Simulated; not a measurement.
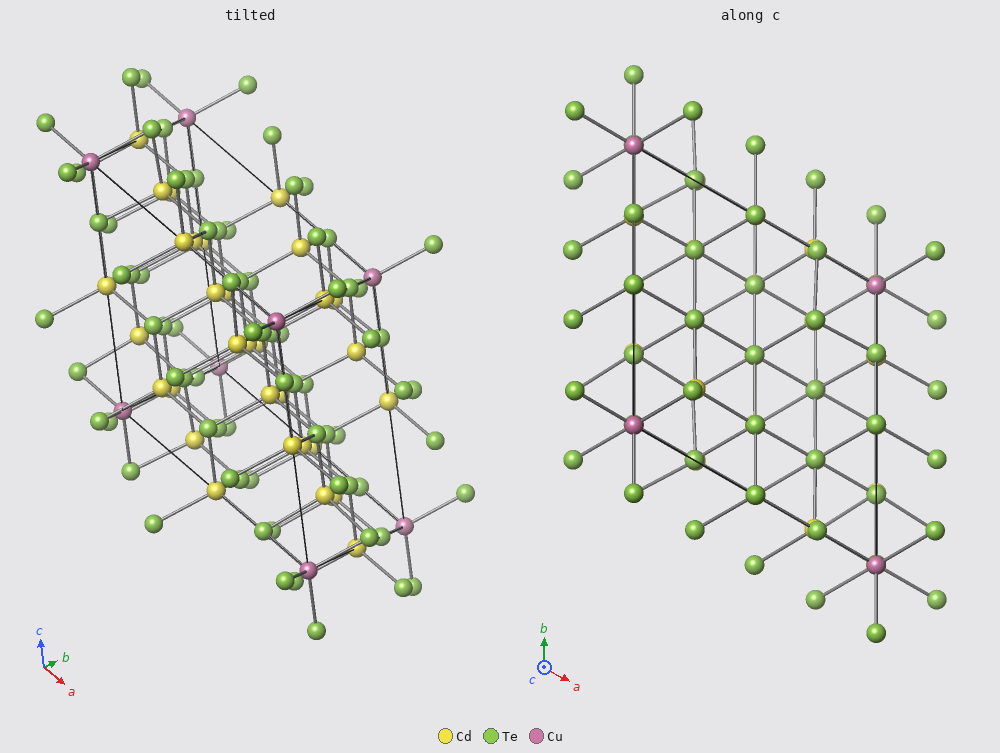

A ball-and-stick rendering, viewed slightly off an axis and along the c axis. Atoms at the boundary of the simulation cell (the box) are drawn once for each face, edge or corner they touch. Some neighbours outside the box are added.

The composition is Cd$_{16}$CuTe$_{16}$.

What lies around Cd?

Each Cd has four Te in a tetrahedral arrangement.

To which atoms is each Cu bonded?

Each Cu has four Te in a tetrahedral arrangement.

What extended units do the bonds make?

The bonds build a three-dimensional framework.

The initial geometry was a structure listed in the Materials Project, repeated into a supercell with a point defect put in. The atoms were relaxed in a fixed cell with DFT PBE, scalar-relativistic, plane waves, PAW.

The PBE relaxation behind this (33 atoms in its input) needed 21 min of wall time on 4 threads of Arm Neoverse V1, with a peak memory of 7.5 GiB. The host was shared, so the time is rough. The program was a development build.
